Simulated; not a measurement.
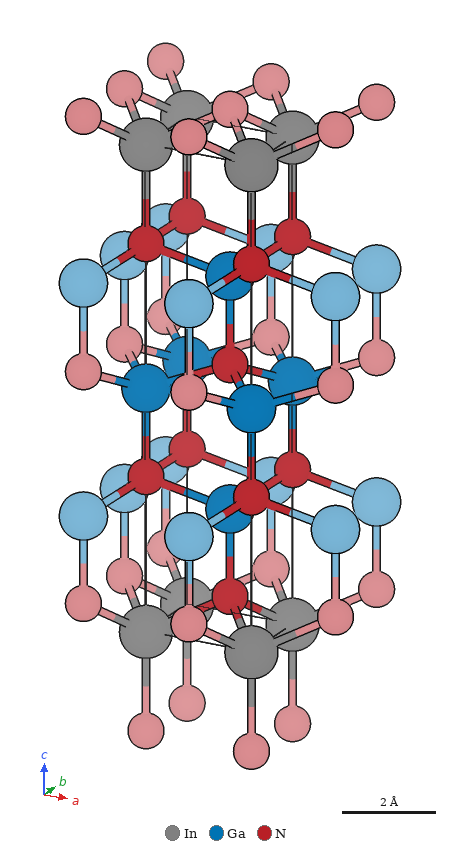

View slightly off an axis, drawn as a ball-and-stick model. The parallelepiped is the simulation cell. Atoms of adjacent cells appear where they bond to atoms in the box, in fainter colours.

Input for the calculation:
```yaml
crystal:
  lattice:
    - [3.2668963963, 0.0, 0.0]
    - [-1.6334481981, 2.8292152707, 0.0]
    - [0.0, 0.0, 10.7187527904]
  atoms:
    - { symbol: In, position: [0.0, 0.0, 0.9981797115] }
    - { symbol: Ga, position: [0.6666666667, 0.3333333333, 0.259485315] }
    - { symbol: Ga, position: [0.6666666667, 0.3333333333, 0.7377092299] }
    - { symbol: Ga, position: [0.0, 0.0, 0.4984600077] }
    - { symbol: "N", position: [0.6666666667, 0.3333333333, 0.0800988601] }
    - { symbol: "N", position: [0.6666666667, 0.3333333333, 0.555974854] }
    - { symbol: "N", position: [0.0, 0.0, 0.3167826188] }
    - { symbol: "N", position: [0.0, 0.0, 0.795110403] }
basis:
  ecutwfc: 500
kpoints:
  mp_grid: { grid: [12, 12, 4] }
  band_path:
    path:
      - [[0.0, 0.0, 0.0], [0.5, 0.0, 0.0], [0.33333333, 0.33333333, 0.0], [0.0, 0.0, 0.0], [0.0, 0.0, 0.5], [0.5, 0.0, 0.5], [0.33333333, 0.33333333, 0.5], [0.0, 0.0, 0.5]]
      - [[0.5, 0.0, 0.5], [0.5, 0.0, 0.0]]
      - [[0.33333333, 0.33333333, 0.5], [0.33333333, 0.33333333, 0.0]]
    npoints: 14
hamiltonian:
  xc: r2scan
scf:
  occupations: { method: gaussian, width: 0.02 }
  n_extra_bands: 20
output:
  forces: true
  stress: true
  eigenvalues: true
  populations: true
  dos: { projected: true, de: 0.02, nscf_kmesh: { grid: [18, 18, 6] } }
  bader: true
  write_density: true
  write_potential: true
  elf: true
  volumetric_format: npy
```
Run as:
```sh
dft run input.yaml --threads 2 --pin off --max-ram 5120MiB --backend cpu --events-out ev --progress --plain --runs-dir out
```

The calculation used DFT r2SCAN, scalar-relativistic, plane waves, PAW, with a basis cut at 500 eV, k-grid 12×12×4, Gaussian smearing of 0.02 eV, no spin polarisation.

**Predict the Bader charges.**

In +1.55 e; Ga +1.63 to +1.66 e; N -1.64 to -1.59 e.

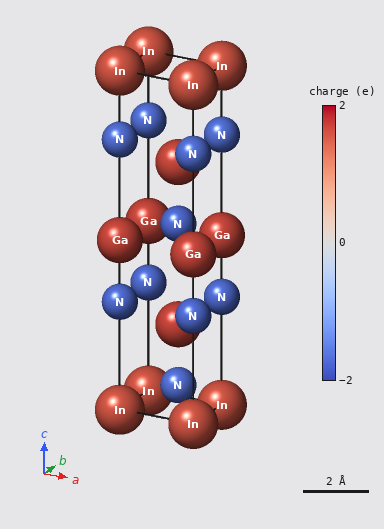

The atoms coloured by those charges.

The model was built from a structure listed in the Materials Project. Earlier steps of the study, as a rule a relaxation of our own, may have changed the cell and positions, so they can lie some per cent off the listed ones. An electronic-structure calculation with the program was run on it.

The r2SCAN single point behind this (8 atoms in its input) took 98 s (wall time) on 2 threads of Intel Xeon 6975P-C (Granite Rapids), with a peak memory of 1.2 GiB. The host was shared with other jobs. The program was a development build.
